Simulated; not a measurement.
Geometry relaxation of In$_{2}$Pt (part 2 of 2)

In$_{2}$Pt (Fm-3m, 3 atoms in the cell); DFT, PBE, plane waves, PAW, no spin polarisation; cutoff 420 eV, 1×1×1 k-mesh, Gaussian smearing of 0.1 eV. The structure derives from an entry of the Crystallography Open Database. Some settings of this run were made unusual or wrong on purpose.

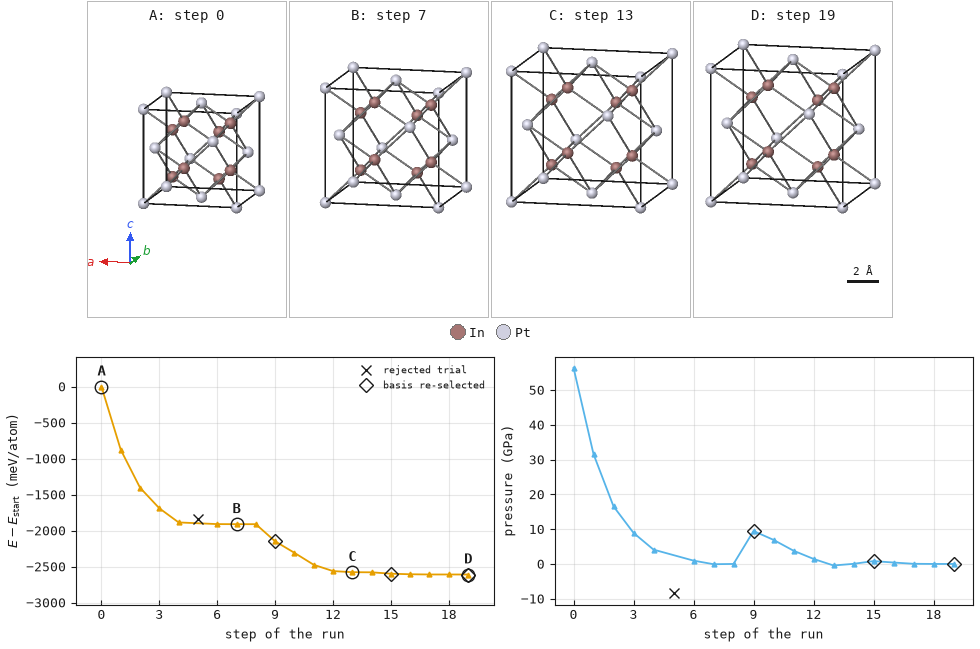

Figure 1. Frames of the relaxation (ball-and-stick view of the cell 4 times as large as that of the calculation, set on its symmetry axes, seen at an oblique angle) above the curves, on which the letters mark them (the first geometry is step 0 here and step 1 in the log).

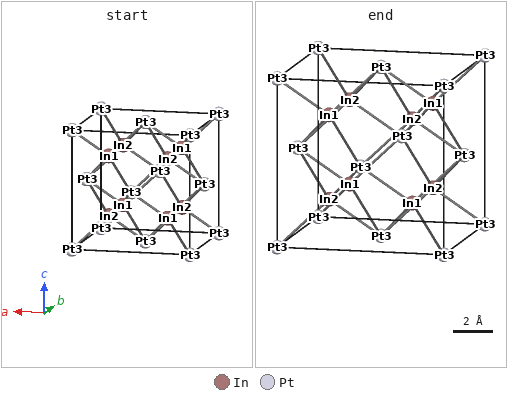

Figure 2. Before (left) and after (right) the relaxation, at one scale (ball-and-stick view of the cell 4 times as large as that of the calculation, set on its symmetry axes, seen at an oblique angle). The energy falls by 2610 meV per atom in 16 geometry steps. All forces vanish by symmetry, so only the cell relaxes. The pressure goes from 56.39 to 0.00 GPa. The line search rejected the trial step at point 5 (counted from 0) and went back. 2 further SCFs at an unchanged geometry re-selected the plane-wave basis for the new cell. No atom moves by more than 0.005 Å relative to the cell. The volume changes by +183.3 %, with a = b = c 6.364 → 9.005 Å (+41.5 %). Distances before and after: In1–Pt3 2.756 → 3.899 Å. Bonds break: In1–Pt3 (2.76 → 3.90 Å), In2–Pt3 (2.76 → 3.90 Å). The space group stays Fm-3m (No. 225). The energy change given includes the shifts at the re-selections in mid-walk, which come without any move. A last SCF at the same geometry on a re-selected plane-wave basis shifts the energy by −0.4 meV per atom. (Atoms are counted from 1 in the order of the input.)

```
basis re-selected at this cell: Δ(F+E_penalty+E_count) = -1.114e-3 eV, ΔP = -0.006 GPa vs the last step (what re-selecting the basis moved, of the pressure what is left beyond the Pulay correction that the steps carried, after the strain that the cell walked since its last selection, with what the two solves' SCF thresholds leave and, on support functions, any second-order correction that the steps lacked; it is no measure of the basis error at this ecutwfc). This SCF's stress stands 2.98e-3 GPa from its target on what of the cell is left free (relax.cell.stress_tol is 5.00e-2 GPa) and its largest allowed force component is 6.18e-27 eV/Å (relax.f_tol is 5.00e-3 eV/Å): within both
SCF converged after 8 iterations
Free energy (F): -23712.591717 eV
Harris-Foulkes:  -23712.591717 eV  (|F-HF|=0.00e0)
Internal energy: -23712.591717 eV  (E = F + TS)
E sigma→0 (E₀):  -23712.591717 eV
Fermi energy:    3.648542 eV
--- Per-component energies (eV) ---
  E_band       = -705.350958
  E_kinetic    = 1111.495629
  E_local      = -6610.702065  (includes V_loc(G=0)·N_el)
  E_nonlocal   = 931.938605
  E_hartree    = 2617.404253
  E_xc         = -690.634536
  E_vxc        = -496.644252  (∫ρ·V_xc dr)
  E_paw        = -17750.731692  (= ΣΔE_a)
  E_vpaw       = -876.247623  (= ΣTr[D̂ρ^β])
  E_aug_tail   = 0.000245  (compensation charges beyond the density's cutoff)
  E_ewald      = -3321.362157
  E_smearing   = -0.000000  (= −TS)
  E_closure    = 0.000000  (closes the sum)
  Σ components = -23712.591717   (vs F -23712.591717, Δ=0.00e0)
--- Forces (eV/Å), atoms counted from 1 ---
  atom   1  In     0.00000000    -0.00000000     0.00000000
  atom   2  In     0.00000000    -0.00000000     0.00000000
  atom   3  Pt    -0.00000000    -0.00000000    -0.00000000
  max |Σ_I F_I| component: 1.82e-26 eV/Å
--- Stress (GPa, compression-positive) ---
       -0.002983       0.000000       0.000000
        0.000000      -0.002983      -0.000000
        0.000000      -0.000000      -0.002983
  P = ⅓ Tr σ = -0.0030 GPa (-0.030 kbar)
--- Band table (eV) ---
  k-point 0: bands = ["-93.8486", "-48.0205", "-48.0205", "-48.0205", "-12.2601", "-12.2601", "-12.2469", "-12.2469", "-12.2469", "-12.2373", "-12.2373", "-12.2373", "-12.2325", "-12.2325", "-2.8603", "-0.9875", "1.5330", "1.5330", "1.5330", "1.9087", "1.9087", "3.1039", "4.2030", "4.2030", "4.2030", "5.0920", "5.0920", "5.0920", "6.6751", "6.6751", "6.6751", "8.0503"]
--- Relaxed structure (17 steps of the walk, 16 accepted, 3 SCFs on fresh bases) ---
  F+E_penalty+E_count = -23712.59171749 eV   max|allowed force component| = 6.176e-27 eV/Å   (the final SCF, on the basis selected at the relaxed cell)
  cell:  # Å, volume = 182.5551 Å³
    - [-7.313351921811121e-34, 4.502509761244637, 4.502509761244637]
    - [4.502509761244637, -4.468482022461397e-34, 4.502509761244637]
    - [4.502509761244637, 4.502509761244637, 6.761071044626115e-36]
  atoms:
    - { symbol: In, position: [0.25, 0.25, 0.25] }
    - { symbol: In, position: [0.7500000000000001, 0.7500000000000001, 0.7500000000000001] }
    - { symbol: Pt, position: [6.5848053553849945e-34, -8.578884210742362e-34, -5.6254955957311936e-34] }
```

Trajectory as extended XYZ (Å, eV, eV/Å), 20 frames, from step=1 to step=20:
```
3
Lattice="0.0000 3.1820 3.1820 3.1820 0.0000 3.1820 3.1820 3.1820 0.0000" Properties=species:S:1:pos:R:3:forces:R:3 step=1 energy=-23704.76195 pressure_GPa=56.39
In    1.5910    1.5910    1.5910    0.0000   0.0000   0.0000
In    4.7730    4.7730    4.7730    0.0000   0.0000   0.0000
Pt    0.0000    0.0000    0.0000    0.0000   0.0000   0.0000
3
Lattice="0.0000 3.3371 3.3371 3.3371 0.0000 3.3371 3.3371 3.3371 0.0000" Properties=species:S:1:pos:R:3:forces:R:3 step=2 energy=-23707.39475 pressure_GPa=31.56
In    1.6686    1.6686    1.6686    0.0000   0.0000   0.0000
In    5.0057    5.0057    5.0057    0.0000   0.0000   0.0000
Pt    0.0000    0.0000    0.0000    0.0000   0.0000   0.0000
3
Lattice="0.0000 3.4922 3.4922 3.4922 0.0000 3.4922 3.4922 3.4922 0.0000" Properties=species:S:1:pos:R:3:forces:R:3 step=3 energy=-23708.97540 pressure_GPa=16.55
In    1.7461    1.7461    1.7461    0.0000   0.0000   0.0000
In    5.2384    5.2384    5.2384    0.0000   0.0000   0.0000
Pt    0.0000    0.0000    0.0000    0.0000   0.0000   0.0000
3
Lattice="0.0000 3.6474 3.6474 3.6474 0.0000 3.6474 3.6474 3.6474 0.0000" Properties=species:S:1:pos:R:3:forces:R:3 step=4 energy=-23709.83234 pressure_GPa=8.93
In    1.8237    1.8237    1.8237    0.0000   0.0000   0.0000
In    5.4711    5.4711    5.4711    0.0000   0.0000   0.0000
Pt    0.0000    0.0000    0.0000    0.0000   0.0000   0.0000
3
Lattice="0.0000 3.8065 3.8065 3.8065 0.0000 3.8065 3.8065 3.8065 0.0000" Properties=species:S:1:pos:R:3:forces:R:3 step=5 energy=-23710.42164 pressure_GPa=4.12
In    1.9032    1.9032    1.9032    0.0000   0.0000   0.0000
In    5.7097    5.7097    5.7097    0.0000   0.0000   0.0000
Pt    0.0000    0.0000    0.0000    0.0000   0.0000   0.0000
3
Lattice="0.0000 3.9656 3.9656 3.9656 0.0000 3.9656 3.9656 3.9656 0.0000" Properties=species:S:1:pos:R:3:forces:R:3 step=6 energy=-23710.26607 pressure_GPa=-8.44 accepted=F
In    1.9828    1.9828    1.9828    0.0000   0.0000   0.0000
In    5.9484    5.9484    5.9484    0.0000   0.0000   0.0000
Pt    0.0000    0.0000    0.0000    0.0000   0.0000   0.0000
3
Lattice="0.0000 3.8558 3.8558 3.8558 0.0000 3.8558 3.8558 3.8558 0.0000" Properties=species:S:1:pos:R:3:forces:R:3 step=7 energy=-23710.49148 pressure_GPa=0.96
In    1.9279    1.9279    1.9279    0.0000   0.0000   0.0000
In    5.7838    5.7838    5.7838    0.0000   0.0000   0.0000
Pt    0.0000    0.0000    0.0000    0.0000   0.0000   0.0000
3
Lattice="0.0000 3.8697 3.8697 3.8697 0.0000 3.8697 3.8697 3.8697 0.0000" Properties=species:S:1:pos:R:3:forces:R:3 step=8 energy=-23710.49476 pressure_GPa=-0.07
In    1.9349    1.9349    1.9349    0.0000   0.0000   0.0000
In    5.8046    5.8046    5.8046    0.0000   0.0000   0.0000
Pt    0.0000    0.0000    0.0000    0.0000   0.0000   0.0000
3
Lattice="0.0000 3.8688 3.8688 3.8688 0.0000 3.8688 3.8688 3.8688 0.0000" Properties=species:S:1:pos:R:3:forces:R:3 step=9 energy=-23710.49480 pressure_GPa=0.00
In    1.9344    1.9344    1.9344    0.0000   0.0000   0.0000
In    5.8031    5.8031    5.8031    0.0000   0.0000   0.0000
Pt    0.0000    0.0000    0.0000    0.0000   0.0000   0.0000
3
Lattice="0.0000 3.8688 3.8688 3.8688 0.0000 3.8688 3.8688 3.8688 0.0000" Properties=species:S:1:pos:R:3:forces:R:3 step=10 energy=-23711.20886 pressure_GPa=9.46
In    1.9344    1.9344    1.9344    0.0000   0.0000   0.0000
In    5.8031    5.8031    5.8031    0.0000   0.0000   0.0000
Pt    0.0000    0.0000    0.0000    0.0000   0.0000   0.0000
3
Lattice="0.0000 3.9708 3.9708 3.9708 0.0000 3.9708 3.9708 3.9708 0.0000" Properties=species:S:1:pos:R:3:forces:R:3 step=11 energy=-23711.68756 pressure_GPa=6.93
In    1.9854    1.9854    1.9854    0.0000   0.0000   0.0000
In    5.9562    5.9562    5.9562    0.0000   0.0000   0.0000
Pt    0.0000    0.0000    0.0000    0.0000   0.0000   0.0000
3
Lattice="0.0000 4.1259 4.1259 4.1259 0.0000 4.1259 4.1259 4.1259 0.0000" Properties=species:S:1:pos:R:3:forces:R:3 step=12 energy=-23712.18627 pressure_GPa=3.81
In    2.0630    2.0630    2.0630    0.0000   0.0000   0.0000
In    6.1889    6.1889    6.1889    0.0000   0.0000   0.0000
Pt    0.0000    0.0000    0.0000    0.0000   0.0000   0.0000
3
Lattice="0.0000 4.2811 4.2811 4.2811 0.0000 4.2811 4.2811 4.2811 0.0000" Properties=species:S:1:pos:R:3:forces:R:3 step=13 energy=-23712.44912 pressure_GPa=1.45
In    2.1405    2.1405    2.1405    0.0000   0.0000   0.0000
In    6.4216    6.4216    6.4216    0.0000   0.0000   0.0000
Pt    0.0000    0.0000    0.0000    0.0000   0.0000   0.0000
3
Lattice="0.0000 4.4137 4.4137 4.4137 0.0000 4.4137 4.4137 4.4137 0.0000" Properties=species:S:1:pos:R:3:forces:R:3 step=14 energy=-23712.49507 pressure_GPa=-0.44
In    2.2069    2.2069    2.2069    0.0000   0.0000   0.0000
In    6.6206    6.6206    6.6206    0.0000   0.0000   0.0000
Pt    0.0000    0.0000    0.0000    0.0000   0.0000   0.0000
3
Lattice="0.0000 4.3813 4.3813 4.3813 0.0000 4.3813 4.3813 4.3813 0.0000" Properties=species:S:1:pos:R:3:forces:R:3 step=15 energy=-23712.50021 pressure_GPa=0.03
In    2.1907    2.1907    2.1907    0.0000   0.0000   0.0000
In    6.5720    6.5720    6.5720    0.0000   0.0000   0.0000
Pt    0.0000    0.0000    0.0000    0.0000   0.0000   0.0000
3
Lattice="0.0000 4.3813 4.3813 4.3813 0.0000 4.3813 4.3813 4.3813 0.0000" Properties=species:S:1:pos:R:3:forces:R:3 step=16 energy=-23712.55763 pressure_GPa=0.82
In    2.1907    2.1907    2.1907    0.0000   0.0000   0.0000
In    6.5720    6.5720    6.5720    0.0000   0.0000   0.0000
Pt    0.0000    0.0000    0.0000    0.0000   0.0000   0.0000
3
Lattice="0.0000 4.4364 4.4364 4.4364 0.0000 4.4364 4.4364 4.4364 0.0000" Properties=species:S:1:pos:R:3:forces:R:3 step=17 energy=-23712.58146 pressure_GPa=0.41
In    2.2182    2.2182    2.2182    0.0000   0.0000   0.0000
In    6.6546    6.6546    6.6546    0.0000   0.0000   0.0000
Pt    0.0000    0.0000    0.0000    0.0000   0.0000   0.0000
3
Lattice="0.0000 4.4949 4.4949 4.4949 0.0000 4.4949 4.4949 4.4949 0.0000" Properties=species:S:1:pos:R:3:forces:R:3 step=18 energy=-23712.59055 pressure_GPa=0.05
In    2.2474    2.2474    2.2474    0.0000   0.0000   0.0000
In    6.7423    6.7423    6.7423    0.0000   0.0000   0.0000
Pt    0.0000    0.0000    0.0000    0.0000   0.0000   0.0000
3
Lattice="0.0000 4.5025 4.5025 4.5025 0.0000 4.5025 4.5025 4.5025 0.0000" Properties=species:S:1:pos:R:3:forces:R:3 step=19 energy=-23712.59060 pressure_GPa=0.00
In    2.2513    2.2513    2.2513    0.0000   0.0000   0.0000
In    6.7538    6.7538    6.7538    0.0000   0.0000   0.0000
Pt    0.0000    0.0000    0.0000    0.0000   0.0000   0.0000
3
Lattice="0.0000 4.5025 4.5025 4.5025 0.0000 4.5025 4.5025 4.5025 0.0000" Properties=species:S:1:pos:R:3:forces:R:3 step=20 energy=-23712.59172 pressure_GPa=-0.00
In    2.2513    2.2513    2.2513    0.0000   0.0000   0.0000
In    6.7538    6.7538    6.7538    0.0000   0.0000   0.0000
Pt    0.0000    0.0000    0.0000    0.0000   0.0000   0.0000
```

This output came from the following input.

Input:
```yaml
crystal:
  lattice:
    - [0.0, 3.1820001788, 3.1820001788]
    - [3.1820001788, 0.0, 3.1820001788]
    - [3.1820001788, 3.1820001788, 0.0]
  atoms:
    - { symbol: In, position: [0.25, 0.25, 0.25] }
    - { symbol: In, position: [0.75, 0.75, 0.75] }
    - { symbol: Pt, position: [0.0, 0.0, 0.0] }
basis:
  ecutwfc: 420
kpoints:
  mp_grid: { grid: [1, 1, 1] }
hamiltonian:
  xc: pbe
scf:
  occupations: { method: gaussian, width: 0.1 }
  max_iter: 60
output:
  forces: true
  eigenvalues: true
  stress: true
relax:
  adjacent_minimum: "off"
  f_tol: 0.005
  max_steps: 80
  cell: { stress_tol: 0.05 }
```

Run as:
```bash
dft run input.yaml --threads 4 --pin off --max-ram 10240MiB --backend cpu --events-out ev --progress --plain --runs-dir out
```

Outcome:

```json
{"quantity": "outcome", "value": "converged"}
{"quantity": "space group (tolerance 0.01 Å)", "value": "Fm-3m (225)"}
{"quantity": "electrons treated", "value": "44"}
{"quantity": "free energy", "value": "−23712.5917 eV"}
{"quantity": "Fermi energy", "value": "3.649 eV"}
{"quantity": "gap on the k-point mesh", "value": "1.10 eV"}
{"quantity": "pressure", "value": "0.00 GPa"}
{"quantity": "final volume", "value": "182.56 Å³"}
{"quantity": "largest force (length of the vector) at the end", "value": "under 0.001 eV/Å"}
{"quantity": "final cell", "value": "a = 6.368 Å, b = 6.368 Å, c = 6.368 Å, α = 60.00°, β = 60.00°, γ = 60.00°"}
{"quantity": "hardware", "value": "4 threads of Intel Xeon @ 2.50GHz (Skylake/Cascade Lake), 32 GiB of memory available, shared host"}
{"quantity": "wall time", "value": "10 s (CPU time 28 s)"}
{"quantity": "peak memory", "value": "0.46 GiB"}
```

What went wrong:

This input holds a deliberate fault: one k-point for a small cell (`kpoints.mp_grid.grid`). One point cannot sample the zone of a small cell. The program still converged, but the numbers can't be taken as results for the intended system. So coarse a mesh can miss the band edges, so the true gap of this method can be much smaller, or zero.
